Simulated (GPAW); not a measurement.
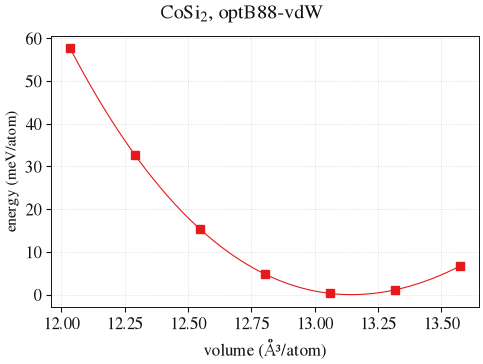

Plotted: energy against volume for CoSi₂, space group Fm-3m (No. 225).

Cell as given: a = 3.787 Å, b = 3.787 Å, c = 3.787 Å, α = 60.00°, β = 60.00°, γ = 60.00°; 3 atoms.

Calculation (GPAW 26.7.0): PAW DFT in plane waves, on a grid or in atomic orbitals, collinear spins; energies at scaled volumes of the given cell, shape and fractions fixed, counted from the fit's minimum, third-order Birch-Murnaghan fit. Level: optB88-vdW, collinear spin.

```json
{"setting": "k mesh", "value": "7×7×7"}
{"setting": "occupations", "value": "Fermi–Dirac"}
{"setting": "smearing width", "value": "0.05 eV"}
{"setting": "potentials", "value": "GPAW PAW data sets (gpaw data 1.2.1)"}
{"setting": "wave cutoff", "value": "600 eV"}
{"setting": "program settings", "value": "basis pw"}
```

Tabulate the plotted points.

```csv
volume (Å³/atom),energy (meV/atom)
12.04,57.65
12.29,32.63
12.55,15.36
12.80,4.85
13.06,0.30
13.32,1.05
13.57,6.63
```

Time and hardware: the optB88-vdW equation of state behind this (3 atoms in its input) took 3.6 min (wall time) on one thread of Arm Neoverse V1. The host was shared with other jobs.
